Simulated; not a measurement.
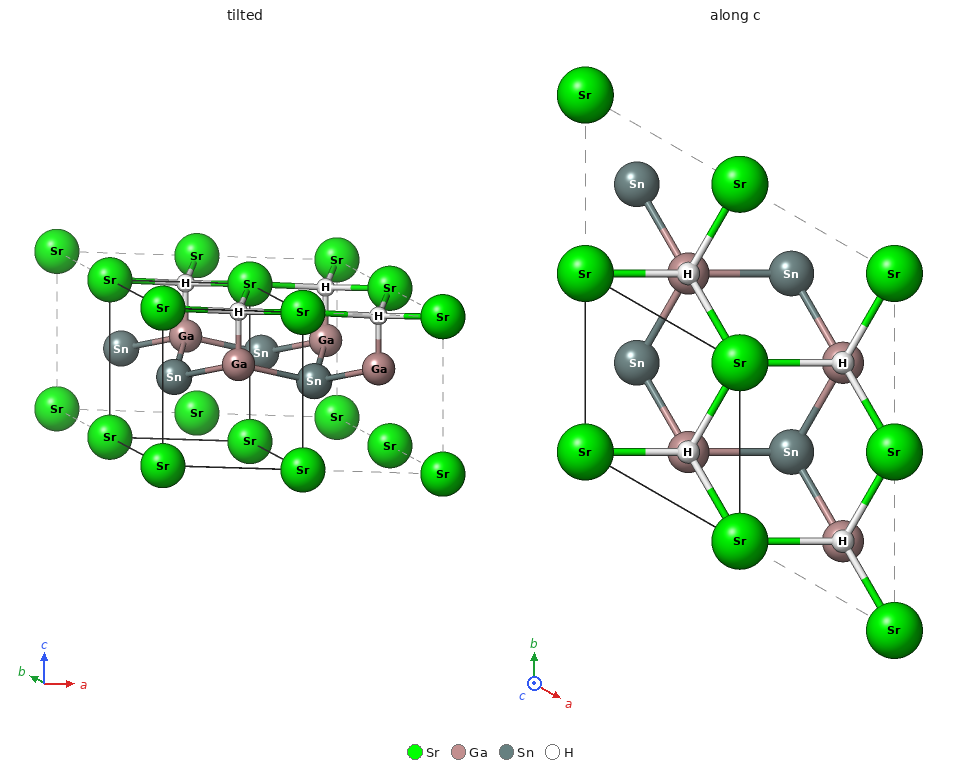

An orthographic ball-and-stick view of the structure, slightly off an axis and along the c axis. The solid box is one conventional unit cell, and 2×2×1 cells are shown. Cell: a = 4.550 Å, b = 4.550 Å, c = 5.191 Å, α = 90.00°, β = 90.00°, γ = 120.00°.

What is this?

Formula: SrGaSnH. It belongs to space group P3m1 (No. 156) and has a primitive hexagonal lattice. Counting shared atoms by their share gives 1 Sr, 1 Ga, 1 Sn, 1 H, or 4 atoms. Coordination numbers (contacts within bonding distance): Sr 3, Ga 4, Sn 3 and H 4.

Starting structure: a structure as deposited in the Crystallography Open Database. The cell was then strained or its atoms displaced on purpose. It was run through an electronic-structure code as a DFT input.

Time and hardware: the r2SCAN single point behind this (4 atoms in its input) needed 27 s of wall time on one thread of Arm Neoverse V1, with a peak memory of 0.56 GiB. The host was shared, so the time is rough. The program was a development build.
